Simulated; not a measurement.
**Geometry relaxation, with input and output: GeS2 (part 1 of 2)**

The run: geometry relaxation of GeS2 (Fdd2, 18 atoms in the cell). Method and program: DFT PBE, scalar-relativistic, plane waves, PAW.

The structure derives from an entry of the Crystallography Open Database. The run did not end well. It belongs to a series of runs on one base structure; here: volume × 0.97, shape and atoms relaxed.

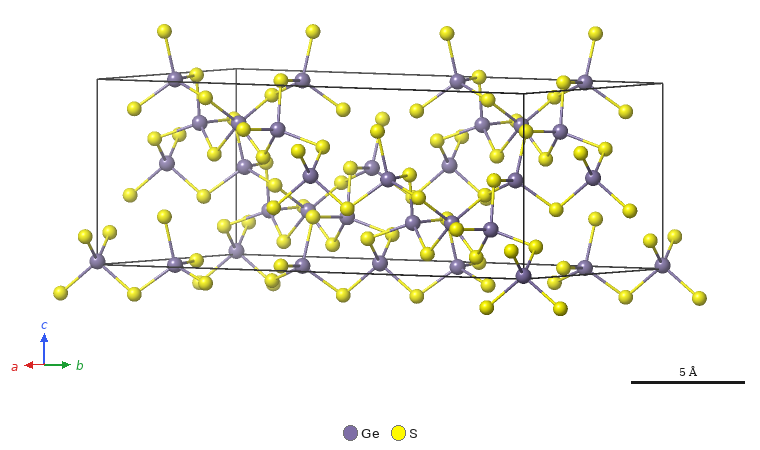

**Figure 1.** The structure as given in the input (ball-and-stick view of the cell 4 times as large as that of the calculation, set on its symmetry axes, seen at an oblique angle; bonded neighbours outside the cell are drawn too). Near neighbours in the crystal (not all of them lie inside the picture): Ge has 4 S at 2.23 Å; S has 2 Ge at 2.23 Å.

Input:
```yaml
crystal:
  lattice:
    - [0.0, 11.3989004439, 4.1149178932]
    - [5.5020668924, 0.0, 4.1149178932]
    - [5.5020668924, 11.3989004439, 0.0]
  atoms:
    - { symbol: Ge, position: [-0.0173548067, -0.0173548067, 0.0173548067] }
    - { symbol: Ge, position: [0.2326451933, 0.2326451933, 0.2673548067] }
    - { symbol: Ge, position: [-0.0032194199, 1.0006632909, 0.2768442447] }
    - { symbol: Ge, position: [1.0006632909, -0.0032194199, 0.7257118843] }
    - { symbol: Ge, position: [0.5242881157, 0.9731557553, 0.2493367091] }
    - { symbol: Ge, position: [0.9731557553, 0.5242881157, 0.2532194199] }
    - { symbol: S, position: [0.1839981345, 0.1298405381, 0.9597106477] }
    - { symbol: S, position: [0.1298405381, 0.1839981345, 0.7264506798] }
    - { symbol: S, position: [0.5235493202, 0.2902893523, 0.1201594619] }
    - { symbol: S, position: [0.2902893523, 0.5235493202, 0.0660018655] }
    - { symbol: S, position: [0.6497306179, 1.0261015447, 0.3011692426] }
    - { symbol: S, position: [1.0261015447, 0.6497306179, 0.0229985948] }
    - { symbol: S, position: [0.2270014052, 0.9488307574, 0.2238984553] }
    - { symbol: S, position: [0.9488307574, 0.2270014052, 0.6002693821] }
    - { symbol: S, position: [0.7762554961, 0.6979846044, 0.4800617225] }
    - { symbol: S, position: [0.6979846044, 0.7762554961, 0.045698177] }
    - { symbol: S, position: [0.204301823, 0.7699382775, 0.5520153956] }
    - { symbol: S, position: [0.7699382775, 0.204301823, 0.4737445039] }
basis:
  ecutwfc: 420
kpoints:
  mp_grid: { grid: [6, 6, 6] }
hamiltonian:
  xc: pbe
scf:
  occupations: { method: gaussian, width: 0.02 }
output:
  forces: true
  stress: true
  eigenvalues: true
relax:
  adjacent_minimum: "off"
  f_tol: 0.01
  max_steps: 30
  cell: { stress_tol: 0.1, fix: [volume] }
```

Hardware: 4 threads of Intel Xeon @ 2.70GHz, 189 GiB of memory available, shared host.

Command:
```bash
dft run input.yaml --threads 4 --pin off --max-ram 10240MiB --backend cpu --events-out ev --progress --plain --runs-dir out
```

Log:
```
Engine: dft, x86_64-unknown-linux-gnu
Pseudopotentials: kind: paw
Pseudopotential: Ge, paw, valence charge 14, recommended cutoff 420 eV (normal), Ge.paw
Pseudopotential: S, paw, valence charge 6, recommended cutoff 420 eV (normal), S.paw
Functional definition: PBE
  parameter kappa = 0.804
  parameter beta = 0.06672455060314922
  exchange = pbe_x(kappa = kappa, mu = beta*pi^2/3)
  correlation = pbe_c(beta = beta)
Crystal: 18 atoms, lattice volume = 516.155 Å³
Basis set: ecut = 420 eV, 10125 PW (Γ), exchange–correlation on 180×96×180 points (8 copies of the dense FFT grid, shifted against one another)
Bands: 96, of which v1, the nominal top of the filled ones, is band 78 counted from 1 (77 counted from 0)
Symmetry: 4 space group operations
Space group: Fdd2 (ITA 43), of the structure as read, at distance tolerance 8.0e-5 Å
k-points: 46 of 216 (time reversal used)
Non-local potential: Ge, projectors of the file, l = 0: 2, l = 1: 2, l = 2: 3, l = 3: 1
Non-local potential: S, projectors of the file, l = 0: 2, l = 1: 2, l = 2: 2
PAW form: soft (Blöchl's): semilocal exchange-correlation on the pseudo side does not see the compensation charge
PAW one-centre angular grid: Ge, 590 points (default); XC on 64 Gauss nodes
PAW one-centre angular grid: S, 110 points (default); XC on 64 Gauss nodes
Initial density: superposition of atomic densities (neutral atoms: chi_scale 0, normalization atom), corrected by the library's trained network
Initial wavefunctions: pseudopotential atomic-orbital guess
Functional: x = pbe(κ = 0.804, μ = 0.2195149727645171), c = pbe(β = 0.06672455060314922)
SCF iter   1: F=—  HF=-36600.594489 eV  |F-HF|=—  |Δ(HF+E_count)|=         —  Δρ=1.43e-3  dr2=1.02e-2  ethr=1.77e-3  ⟨swp⟩=6.0  Hψ=17473  notcnv=0  defer=27
preconditioner: auto → Resta (q_TF=auto, 2.235 Å⁻¹)  ε∞=3.8  [insulator: Δε(μ)=2.346 eV  Ē_g=9.624 eV  σ=0.020 eV  W_gap=1.00  n_scr=100 (ndim 8)  ℏωp=16.0 eV  f_vac=0.210  D(μ)=0.00/eV (n_scr^D=0)  ε∞_Penn≈3.8]
SCF iter   2: F=—  HF=-36600.586151 eV  |F-HF|=—  |Δ(HF+E_count)|=   8.34e-3  Δρ=8.04e-4  dr2=2.46e-3  ethr=6.53e-6  ⟨swp⟩=2.0  Hψ=8962  notcnv=0  defer=472
SCF iter   3: F=—  HF=-36600.586544 eV  |F-HF|=—  |Δ(HF+E_count)|=   3.93e-4  Δρ=2.84e-4  dr2=3.74e-4  ethr=1.58e-6  ⟨swp⟩=2.0  Hψ=7401  notcnv=0  defer=472
SCF iter   4: F=—  HF=-36600.586685 eV  |F-HF|=—  |Δ(HF+E_count)|=   1.41e-4  Δρ=1.03e-4  dr2=5.72e-5  ethr=2.40e-7  ⟨swp⟩=2.0  Hψ=7450  notcnv=0  defer=472
SCF iter   5: F=—  HF=-36600.586611 eV  |F-HF|=—  |Δ(HF+E_count)|=   7.34e-5  Δρ=3.47e-5  dr2=7.61e-6  ethr=3.67e-8  ⟨swp⟩=2.0  Hψ=7450  notcnv=0  defer=472
SCF iter   6: F=—  HF=-36600.586610 eV  |F-HF|=—  |Δ(HF+E_count)|=   1.71e-6  Δρ=1.09e-5  dr2=9.43e-7  ethr=4.88e-9  ⟨swp⟩=2.0  Hψ=7450  notcnv=0  defer=472
SCF iter   7: F=-36600.586610 eV  HF=-36600.586610 eV  |F-HF|=1.78e-8  |Δ(HF+E_count)|=   2.95e-7  Δρ=2.85e-6  dr2=8.42e-8  ethr=6.41e-11  ⟨swp⟩=9.2  Hψ=22268  notcnv=0
SCF 1 converged in 7 iterations: F = -36600.586610 eV  dr2 = 8.42e-8
  greatest PAW one-centre occupation: 0.998 electrons in one spin orbital (limit 2), on the Ge atom at site 3 (counted from 0), in its partial waves of l = 2
relax step   1: F+E_penalty+E_count = -36600.58660990 eV  Δ(F+E_penalty+E_count) = +0.000e0 eV  max|allowed force component| = 3.304e-1 eV/Å  Δτ_max = 0.0000 Å  P = +1.707 GPa  Ω = 516.155 Å³  fix = [volume]  reactions: volume +1.707 GPa  (7 SCF iters, dr2 threshold 1.00e-7 eV, accepted)
Basis set: ecut = 420 eV, 10145 PW (Γ), exchange–correlation on 180×96×180 points (8 copies of the dense FFT grid, shifted against one another)
Initial density: handed on by an earlier stage of this run
Initial wavefunctions: those handed on with the density
iter 1 solved again at ethr=4.90e-6 eV; its pass at ethr=3.10e-3 eV (dr2=7.65e-3 eV) is discarded
SCF iter   1: F=—  HF=-36600.643863 eV  |F-HF|=—  |Δ(HF+E_count)|=         —  Δρ=1.60e-3  dr2=8.91e-3  ethr=4.90e-6  ⟨swp⟩=3.2  Hψ=23353  notcnv=0
preconditioner: auto → Resta (q_TF=auto, 2.235 Å⁻¹)  ε∞=3.8  [insulator: Δε(μ)=2.333 eV  Ē_g=9.526 eV  σ=0.020 eV  W_gap=1.00  n_scr=100 (ndim 8)  ℏωp=16.0 eV  f_vac=0.202  D(μ)=0.00/eV (n_scr^D=0)  ε∞_Penn≈3.8]
SCF iter   2: F=—  HF=-36600.642448 eV  |F-HF|=—  |Δ(HF+E_count)|=   1.42e-3  Δρ=8.28e-4  dr2=2.21e-3  ethr=4.90e-6  ⟨swp⟩=2.0  Hψ=6550  notcnv=0
SCF iter   3: F=—  HF=-36600.642239 eV  |F-HF|=—  |Δ(HF+E_count)|=   2.09e-4  Δρ=1.10e-4  dr2=6.72e-5  ethr=1.42e-6  ⟨swp⟩=2.5  Hψ=7393  notcnv=0
SCF iter   4: F=—  HF=-36600.642156 eV  |F-HF|=—  |Δ(HF+E_count)|=   8.28e-5  Δρ=3.77e-5  dr2=1.22e-5  ethr=4.30e-8  ⟨swp⟩=2.0  Hψ=7995  notcnv=0
SCF iter   5: F=-36600.642157 eV  HF=-36600.642156 eV  |F-HF|=8.52e-7  |Δ(HF+E_count)|=   2.34e-7  Δρ=1.47e-5  dr2=1.73e-6  ethr=1.15e-9  ⟨swp⟩=6.0  Hψ=21451  notcnv=0
SCF 2 converged in 5 iterations: F = -36600.642157 eV  dr2 = 1.73e-6
relax step   2: F+E_penalty+E_count = -36600.64215691 eV  Δ(F+E_penalty+E_count) = -5.555e-2 eV  max|allowed force component| = 5.969e-2 eV/Å  Δτ_max = 0.0305 Å  P = +0.704 GPa  Ω = 516.155 Å³  energy of the carried Pulay correction = -6.862e-18 eV  fix = [volume]  reactions: volume +0.704 GPa  (5 SCF iters, dr2 threshold 1.80e-6 eV, accepted)
Basis set: ecut = 420 eV, 10141 PW (Γ), exchange–correlation on 180×96×180 points (8 copies of the dense FFT grid, shifted against one another)
iter 1 solved again at ethr=2.42e-6 eV; its pass at ethr=3.10e-3 eV (dr2=3.77e-3 eV) is discarded
SCF iter   1: F=—  HF=-36600.647279 eV  |F-HF|=—  |Δ(HF+E_count)|=         —  Δρ=1.29e-3  dr2=3.98e-3  ethr=2.42e-6  ⟨swp⟩=3.1  Hψ=18562  notcnv=0
preconditioner: auto → Resta (q_TF=auto, 2.235 Å⁻¹)  ε∞=3.8  [insulator: Δε(μ)=2.312 eV  Ē_g=9.504 eV  σ=0.020 eV  W_gap=1.00  n_scr=100 (ndim 8)  ℏωp=16.0 eV  f_vac=0.201  D(μ)=0.00/eV (n_scr^D=0)  ε∞_Penn≈3.8]
SCF iter   2: F=—  HF=-36600.646775 eV  |F-HF|=—  |Δ(HF+E_count)|=   5.04e-4  Δρ=6.55e-4  dr2=9.76e-4  ethr=2.42e-6  ⟨swp⟩=1.7  Hψ=5418  notcnv=0
SCF iter   3: F=—  HF=-36600.646740 eV  |F-HF|=—  |Δ(HF+E_count)|=   3.53e-5  Δρ=7.82e-5  dr2=3.26e-5  ethr=6.26e-7  ⟨swp⟩=2.1  Hψ=8007  notcnv=0
SCF iter   4: F=—  HF=-36600.646612 eV  |F-HF|=—  |Δ(HF+E_count)|=   1.28e-4  Δρ=2.32e-5  dr2=3.59e-6  ethr=2.09e-8  ⟨swp⟩=2.0  Hψ=7996  notcnv=0
SCF iter   5: F=—  HF=-36600.646613 eV  |F-HF|=—  |Δ(HF+E_count)|=   3.76e-7  Δρ=9.37e-6  dr2=5.24e-7  ethr=2.30e-9  ⟨swp⟩=2.0  Hψ=7780  notcnv=0
SCF iter   6: F=-36600.646613 eV  HF=-36600.646613 eV  |F-HF|=1.17e-9  |Δ(HF+E_count)|=   4.15e-7  Δρ=3.57e-6  dr2=1.07e-7  ethr=1.43e-10  ⟨swp⟩=7.0  Hψ=17739  notcnv=0
SCF 3 converged in 6 iterations: F = -36600.646613 eV  dr2 = 1.07e-7
  greatest PAW one-centre occupation: 0.998 electrons in one spin orbital (limit 2), on the Ge atom at site 5 (counted from 0), in its partial waves of l = 2
relax step   3: F+E_penalty+E_count = -36600.64661301 eV  Δ(F+E_penalty+E_count) = -4.456e-3 eV  max|allowed force component| = 1.043e-2 eV/Å  Δτ_max = 0.0174 Å  P = +0.483 GPa  Ω = 516.155 Å³  energy of the carried Pulay correction = -3.431e-17 eV  fix = [volume]  reactions: volume +0.483 GPa  (6 SCF iters, dr2 threshold 2.23e-7 eV, accepted)
Basis set: ecut = 420 eV, 10129 PW (Γ), exchange–correlation on 180×96×180 points (8 copies of the dense FFT grid, shifted against one another)
iter 1 solved again at ethr=8.21e-6 eV; its pass at ethr=3.10e-3 eV (dr2=1.28e-2 eV) is discarded
SCF iter   1: F=—  HF=-36600.651761 eV  |F-HF|=—  |Δ(HF+E_count)|=         —  Δρ=2.27e-3  dr2=1.27e-2  ethr=8.21e-6  ⟨swp⟩=2.5  Hψ=19600  notcnv=0
preconditioner: auto → Resta (q_TF=auto, 2.235 Å⁻¹)  ε∞=3.8  [insulator: Δε(μ)=2.304 eV  Ē_g=9.499 eV  σ=0.020 eV  W_gap=1.00  n_scr=100 (ndim 8)  ℏωp=16.0 eV  f_vac=0.200  D(μ)=0.00/eV (n_scr^D=0)  ε∞_Penn≈3.8]
SCF iter   2: F=—  HF=-36600.650179 eV  |F-HF|=—  |Δ(HF+E_count)|=   1.58e-3  Δρ=1.16e-3  dr2=3.11e-3  ethr=8.12e-6  ⟨swp⟩=1.0  Hψ=4416  notcnv=0
SCF iter   3: F=—  HF=-36600.650053 eV  |F-HF|=—  |Δ(HF+E_count)|=   1.27e-4  Δρ=1.39e-4  dr2=9.71e-5  ethr=2.00e-6  ⟨swp⟩=2.4  Hψ=8024  notcnv=0
SCF iter   4: F=—  HF=-36600.650007 eV  |F-HF|=—  |Δ(HF+E_count)|=   4.59e-5  Δρ=4.01e-5  dr2=1.19e-5  ethr=6.23e-8  ⟨swp⟩=2.0  Hψ=7470  notcnv=0
SCF iter   5: F=—  HF=-36600.649933 eV  |F-HF|=—  |Δ(HF+E_count)|=   7.37e-5  Δρ=1.65e-5  dr2=1.57e-6  ethr=7.65e-9  ⟨swp⟩=2.0  Hψ=7885  notcnv=0
SCF iter   6: F=—  HF=-36600.649935 eV  |F-HF|=—  |Δ(HF+E_count)|=   1.57e-6  Δρ=6.39e-6  dr2=3.05e-7  ethr=1.01e-9  ⟨swp⟩=2.0  Hψ=8004  notcnv=0
SCF iter   7: F=—  HF=-36600.649935 eV  |F-HF|=—  |Δ(HF+E_count)|=   1.32e-7  Δρ=1.83e-6  dr2=2.45e-8  ethr=1.96e-10  ⟨swp⟩=2.0  Hψ=7892  notcnv=0
SCF iter   8: F=-36600.649935 eV  HF=-36600.649935 eV  |F-HF|=2.12e-9  |Δ(HF+E_count)|=   3.94e-8  Δρ=4.09e-7  dr2=1.56e-9  ethr=4.36e-12  ⟨swp⟩=5.1  Hψ=15213  notcnv=0
SCF 4 converged in 8 iterations: F = -36600.649935 eV  dr2 = 1.56e-9
  greatest PAW one-centre occupation: 0.998 electrons in one spin orbital (limit 2), on the Ge atom at site 4 (counted from 0), in its partial waves of l = 2
relax step   4: F+E_penalty+E_count = -36600.64993471 eV  Δ(F+E_penalty+E_count) = -3.322e-3 eV  max|allowed force component| = 1.930e-2 eV/Å  Δτ_max = 0.0409 Å  P = +0.410 GPa  Ω = 516.155 Å³  energy of the carried Pulay correction = -6.862e-18 eV  fix = [volume]  reactions: volume +0.410 GPa  (8 SCF iters, dr2 threshold 6.80e-9 eV, accepted)
Basis set: ecut = 420 eV, 10121 PW (Γ), exchange–correlation on 180×96×180 points (8 copies of the dense FFT grid, shifted against one another)
iter 1 solved again at ethr=1.03e-5 eV; its pass at ethr=3.10e-3 eV (dr2=1.60e-2 eV) is discarded
SCF iter   1: F=—  HF=-36600.647598 eV  |F-HF|=—  |Δ(HF+E_count)|=         —  Δρ=2.56e-3  dr2=1.58e-2  ethr=1.03e-5  ⟨swp⟩=3.3  Hψ=19946  notcnv=0
preconditioner: auto → Resta (q_TF=auto, 2.235 Å⁻¹)  ε∞=3.8  [insulator: Δε(μ)=2.257 eV  Ē_g=9.497 eV  σ=0.020 eV  W_gap=1.00  n_scr=100 (ndim 8)  ℏωp=16.0 eV  f_vac=0.199  D(μ)=0.00/eV (n_scr^D=0)  ε∞_Penn≈3.8]
SCF iter   2: F=—  HF=-36600.645659 eV  |F-HF|=—  |Δ(HF+E_count)|=   1.94e-3  Δρ=1.31e-3  dr2=3.96e-3  ethr=1.01e-5  ⟨swp⟩=1.1  Hψ=4424  notcnv=0
SCF iter   3: F=—  HF=-36600.645486 eV  |F-HF|=—  |Δ(HF+E_count)|=   1.73e-4  Δρ=1.50e-4  dr2=1.33e-4  ethr=2.54e-6  ⟨swp⟩=2.0  Hψ=8005  notcnv=0
SCF iter   4: F=—  HF=-36600.645498 eV  |F-HF|=—  |Δ(HF+E_count)|=   1.21e-5  Δρ=4.64e-5  dr2=1.45e-5  ethr=8.52e-8  ⟨swp⟩=2.0  Hψ=8004  notcnv=0
SCF iter   5: F=—  HF=-36600.645382 eV  |F-HF|=—  |Δ(HF+E_count)|=   1.17e-4  Δρ=1.98e-5  dr2=2.56e-6  ethr=9.27e-9  ⟨swp⟩=2.0  Hψ=7907  notcnv=0
SCF iter   6: F=—  HF=-36600.645383 eV  |F-HF|=—  |Δ(HF+E_count)|=   1.76e-6  Δρ=7.23e-6  dr2=4.70e-7  ethr=1.64e-9  ⟨swp⟩=2.0  Hψ=8004  notcnv=0
SCF iter   7: F=—  HF=-36600.645384 eV  |F-HF|=—  |Δ(HF+E_count)|=   2.67e-7  Δρ=2.22e-6  dr2=3.61e-8  ethr=3.01e-10  ⟨swp⟩=2.0  Hψ=8004  notcnv=0
SCF iter   8: F=-36600.645384 eV  HF=-36600.645384 eV  |F-HF|=3.24e-9  |Δ(HF+E_count)|=   5.63e-8  Δρ=5.83e-7  dr2=3.23e-9  ethr=1.49e-11  ⟨swp⟩=6.8  Hψ=16488  notcnv=0
SCF 5 converged in 8 iterations: F = -36600.645384 eV  dr2 = 3.23e-9
relax step   5: F+E_penalty+E_count = -36600.64538362 eV  Δ(F+E_penalty+E_count) = +4.551e-3 eV  max|allowed force component| = 9.918e-2 eV/Å  Δτ_max = 0.0402 Å  P = +0.383 GPa  Ω = 516.155 Å³  energy of the carried Pulay correction = -3.431e-17 eV  fix = [volume]  (8 SCF iters, dr2 threshold 2.33e-8 eV, rejected (line search))
iter 1 solved again at ethr=3.84e-6 eV; its pass at ethr=3.10e-3 eV (dr2=5.99e-3 eV) is discarded
SCF iter   1: F=—  HF=-36600.652138 eV  |F-HF|=—  |Δ(HF+E_count)|=         —  Δρ=1.62e-3  dr2=6.31e-3  ethr=3.84e-6  ⟨swp⟩=4.3  Hψ=18718  notcnv=0
preconditioner: auto → Resta (q_TF=auto, 2.235 Å⁻¹)  ε∞=3.8  [insulator: Δε(μ)=2.276 eV  Ē_g=9.494 eV  σ=0.020 eV  W_gap=1.00  n_scr=100 (ndim 8)  ℏωp=16.0 eV  f_vac=0.200  D(μ)=0.00/eV (n_scr^D=0)  ε∞_Penn≈3.8]
SCF iter   2: F=—  HF=-36600.651260 eV  |F-HF|=—  |Δ(HF+E_count)|=   8.78e-4  Δρ=8.24e-4  dr2=1.57e-3  ethr=3.84e-6  ⟨swp⟩=1.5  Hψ=5120  notcnv=0
SCF iter   3: F=—  HF=-36600.651152 eV  |F-HF|=—  |Δ(HF+E_count)|=   1.08e-4  Δρ=1.03e-4  dr2=7.39e-5  ethr=1.01e-6  ⟨swp⟩=2.0  Hψ=8004  notcnv=0
SCF iter   4: F=—  HF=-36600.651088 eV  |F-HF|=—  |Δ(HF+E_count)|=   6.38e-5  Δρ=3.06e-5  dr2=6.05e-6  ethr=4.74e-8  ⟨swp⟩=3.0  Hψ=7960  notcnv=0
SCF iter   5: F=—  HF=-36600.651016 eV  |F-HF|=—  |Δ(HF+E_count)|=   7.23e-5  Δρ=1.13e-5  dr2=8.40e-7  ethr=3.88e-9  ⟨swp⟩=2.0  Hψ=7896  notcnv=0
SCF iter   6: F=—  HF=-36600.651017 eV  |F-HF|=—  |Δ(HF+E_count)|=   5.62e-7  Δρ=4.96e-6  dr2=1.89e-7  ethr=5.39e-10  ⟨swp⟩=2.0  Hψ=8004  notcnv=0
SCF iter   7: F=—  HF=-36600.651017 eV  |F-HF|=—  |Δ(HF+E_count)|=   2.06e-8  Δρ=1.47e-6  dr2=1.42e-8  ethr=1.21e-10  ⟨swp⟩=2.0  Hψ=8004  notcnv=0
SCF iter   8: F=—  HF=-36600.651017 eV  |F-HF|=—  |Δ(HF+E_count)|=   2.10e-8  Δρ=3.86e-7  dr2=1.44e-9  ethr=9.08e-12  ⟨swp⟩=3.0  Hψ=8004  notcnv=0
```

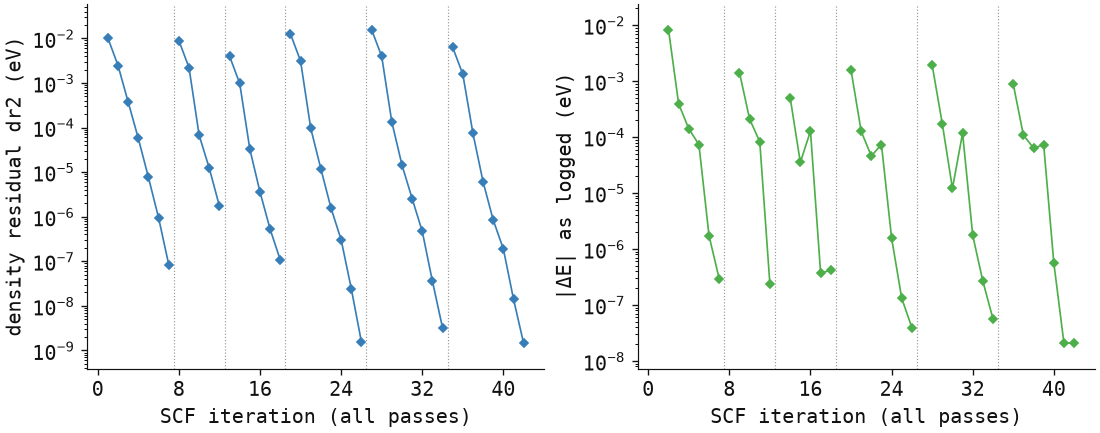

**Figure 2.** Convergence of the self-consistent field: density residual dr2 and size of the energy change against the SCF iteration. Dotted lines part the SCF passes that the log prints in full.

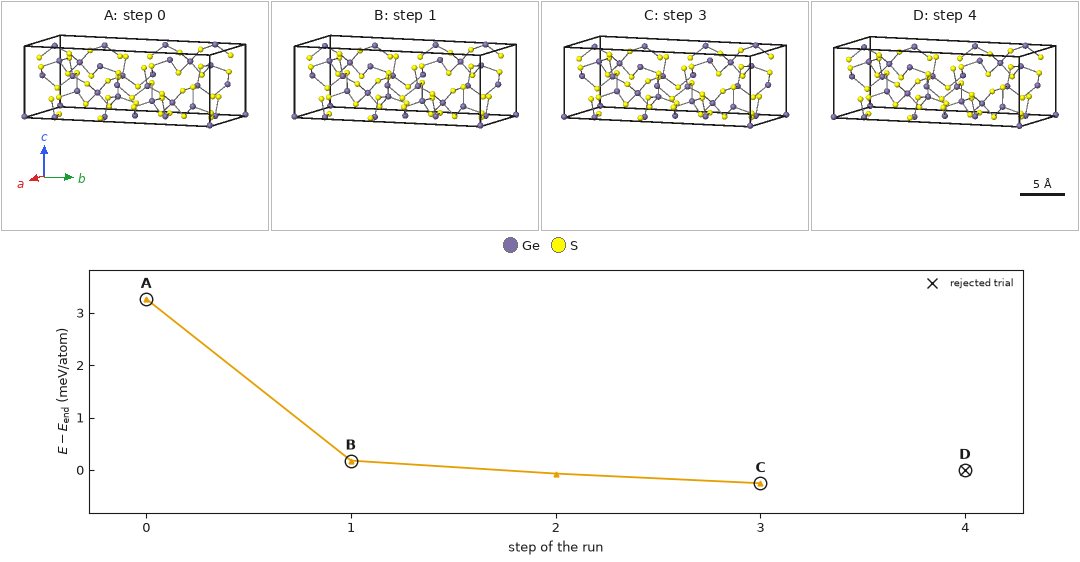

**Figure 3.** Frames of the relaxation (ball-and-stick view of the cell 4 times as large as that of the calculation, set on its symmetry axes, seen slightly off an axis) above the curves, on which the letters mark them (the first geometry is step 0 here and step 1 in the log).

Cost: the PBE fixed-volume relaxation behind this (18 atoms in its input) was stopped at its time limit after 7.3 min of wall time on 4 threads of Intel Xeon at 2.7 GHz. The machine was shared, so the time is rough. The program was a development build.
